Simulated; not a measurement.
# Calculations on ZrS2

Part 1: Relaxation

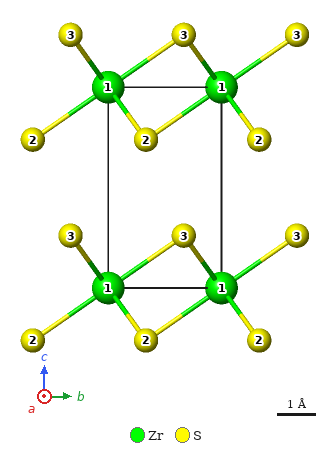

Crystalline ZrS2 (set up in P-3m1), before the relaxation. The picture is a ball-and-stick view of the cell of the calculation, seen along the a axis.

Case: relaxed at 10 GPa.

The calculation used an electronic-structure code, DFT r2SCAN, scalar-relativistic, plane waves, PAW.

The input:
```yaml
crystal:
  lattice:
    - [3.5219179866, 0.0, 0.0]
    - [-1.7609589933, 3.0500704464, 0.0]
    - [0.0, 0.0, 5.4088937876]
  atoms:
    - { symbol: Zr, position: [0.0, 0.0, 0.0] }
    - { symbol: S, position: [0.6666666667, 0.3333333333, 0.7390409016] }
    - { symbol: S, position: [0.3333333333, 0.6666666667, 0.2609590984] }
basis:
  ecutwfc: 500
kpoints:
  mp_grid: { grid: [12, 12, 6] }
hamiltonian:
  xc: r2scan
scf:
  occupations: { method: gaussian, width: 0.02 }
output:
  forces: true
  stress: true
  eigenvalues: true
relax:
  adjacent_minimum: "off"
  f_tol: 0.008
  max_steps: 50
  cell: { stress_tol: 0.08, p_target: 10.0 }
```

Run as
```bash
dft run input.yaml --threads 1 --pin off --max-ram 2560MiB --backend cpu --events-out ev --progress --plain --runs-dir out
```

Predict the outcome.

The energy falls by 43.4 meV per atom in 2 accepted moves (4 points after the start). With the target pressure of 10 GPa, the enthalpy E + pV changes by −25.7 meV per atom. Largest force component: 1.1 eV/Å at the start, 0.0024 eV/Å at the end. Pressure: 16.34 GPa at the start and 9.95 GPa at the end. The line search rejected the trial step at point 1 of the run, counted from 0. At 1 point the geometry stayed and the basis and grid were re-selected for the new cell (energy shift of 0.1 meV per atom at most each time). The largest moves relative to the cell, 0.056 Å, are those of S2 and S3. S2 goes along −c. Zr stays in place. The drawn cell changes as follows: a = b 3.522 → 3.559 Å (+1.0 %), c 5.409 → 5.376 Å (−0.6 %); the volume changes by +1.5 %. Some distances before and after: Zr1–S2 2.475 → 2.520 Å. The space group stays P-3m1 (No. 164). Cost: 48 s on 1 thread of Intel(R) Xeon(R) Platinum 8488C (Sapphire Rapids) (shared host), peak memory 0.58 GiB.

History of the run:

```csv
step,"E − E(0), meV/atom","largest force component, eV/Å","pressure, GPa","volume, Å³/atom",note
0,0.00,1.0661,16.34,19.368,
1,74.82,1.4249,9.80,18.688,rejected
2,-45.20,0.0469,9.66,19.685,
3,-43.32,0.0024,9.95,19.651,
4,-43.40,0.0024,9.95,19.651,"same geometry, new basis"
```

The end point in the same view:

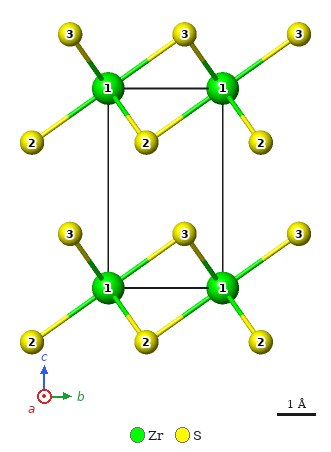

Limits of the set-up: without a dispersion correction the spacing of layers or molecules that only dispersion holds together is unreliable.

Part 2: Relaxation

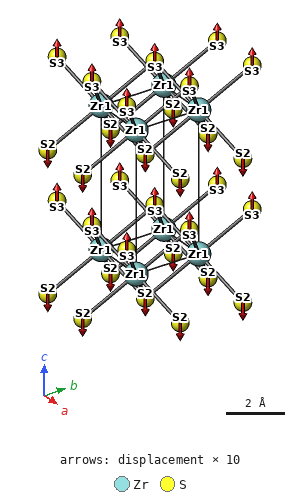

A relaxation of a crystal of ZrS$_{2}$ (set up in P-3m1). The starting structure is drawn; red arrows show the displacements (the part carried along by the change of the cell is left out), 10 times their true length.

Style: ball-and-stick. Shown: the cell of the calculation, slightly off an axis.

Case: relaxed at 20 GPa.

Level of theory: DFT r2SCAN, scalar-relativistic, plane waves, PAW.

Input
```yaml
crystal:
  lattice:
    - [3.4648813797, 0.0, 0.0]
    - [-1.7324406898, 3.0006752959, 0.0]
    - [0.0, 0.0, 5.234337701]
  atoms:
    - { symbol: Zr, position: [0.0, 0.0, 0.0] }
    - { symbol: S, position: [0.6666666667, 0.3333333333, 0.7286820108] }
    - { symbol: S, position: [0.3333333333, 0.6666666667, 0.2713179892] }
basis:
  ecutwfc: 500
kpoints:
  mp_grid: { grid: [12, 12, 8] }
hamiltonian:
  xc: r2scan
scf:
  occupations: { method: gaussian, width: 0.02 }
output:
  forces: true
  stress: true
  eigenvalues: true
  write_density: true
  write_potential: true
  elf: true
  volumetric_format: npy
relax:
  adjacent_minimum: "off"
  f_tol: 0.008
  max_steps: 50
  cell: { stress_tol: 0.08, p_target: 20.0 }
```

Run as
```bash
dft run input.yaml --threads 1 --pin off --max-ram 2560MiB --backend cpu --events-out ev --progress --plain --runs-dir out
```

What happened in the run?

The largest moves relative to the cell, 0.068 Å, are those of S2 and S3. S3 goes along +c. Zr stays in place. Cell: a = b 3.465 → 3.457 Å (−0.2 %), c 5.234 → 5.192 Å (−0.8 %). Volume −1.3 %. Among the contacts that change: Zr1–S2 2.453 → 2.483 Å, Zr1–Zr1 3.465 → 3.457 Å. The space group stays P-3m1 (No. 164). After 3 accepted moves (5 points after the start) the energy has risen by 5.9 meV per atom. With the target pressure of 20 GPa, the enthalpy E + pV changes by −22.5 meV per atom. The largest force component goes from 1.1 to 0.0017 eV/Å. The pressure goes from 23.23 to 20.04 GPa. The line search rejected the trial step at point 1 of the run, counted from 0. The SCF was repeated once at an unchanged geometry on a basis and grid sized afresh for the cell, which shifted the energy by 0.1 meV per atom at most.

Limits of the set-up: without a dispersion correction the spacing of layers or molecules that only dispersion holds together is unreliable.

Part 3: A change

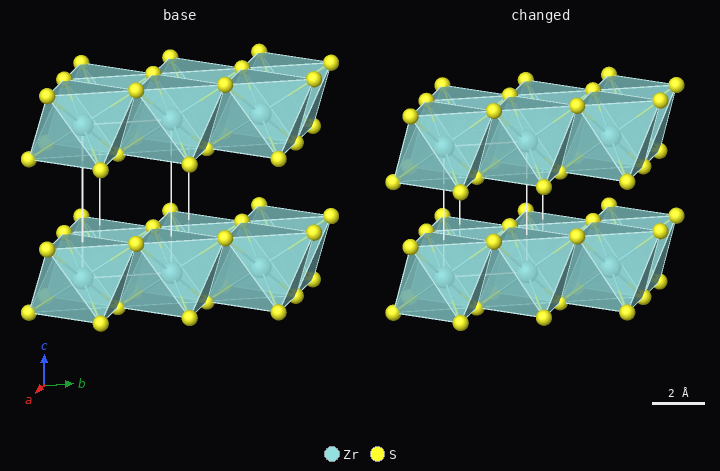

Left: crystalline ZrS₂ (set up in P-3m1). Right: the same structure after one change, at the same scale. The picture is a polyhedral view of the cell of the calculation, repeated 1 × 2 × 1 with one cell outlined, seen slightly off an axis.

Level of theory: DFT r2SCAN, scalar-relativistic, plane waves, PAW. (plane-wave cutoff 500 eV; occupations gaussian; smearing width 0.02 eV; no spin polarisation) The k-mesh is chosen for each cell (12×12×6, 12×12×8).

The crystal is put under a hydrostatic pressure of 20 GPa. Cell and atoms are relaxed at that pressure.

How do the computed properties respond?

Answer. The volume changes by −25.3 %, with a = b 3.691 → 3.457 Å (−6.3 %), c 6.096 → 5.192 Å (−14.8 %). The largest moves relative to the cell, 0.25 Å, are those of S atoms. Zr stays in place. Among the bonded contacts that change: S–Zr 2.570 → 2.483 Å. The space group stays P-3m1 (No. 164). It costs 255 meV per atom. (The two runs use different k-meshes.) Pressure: 0.0 GPa before, 20.0 GPa after.

Limits of the set-up: without a dispersion correction the spacing of layers or molecules that only dispersion holds together is unreliable.
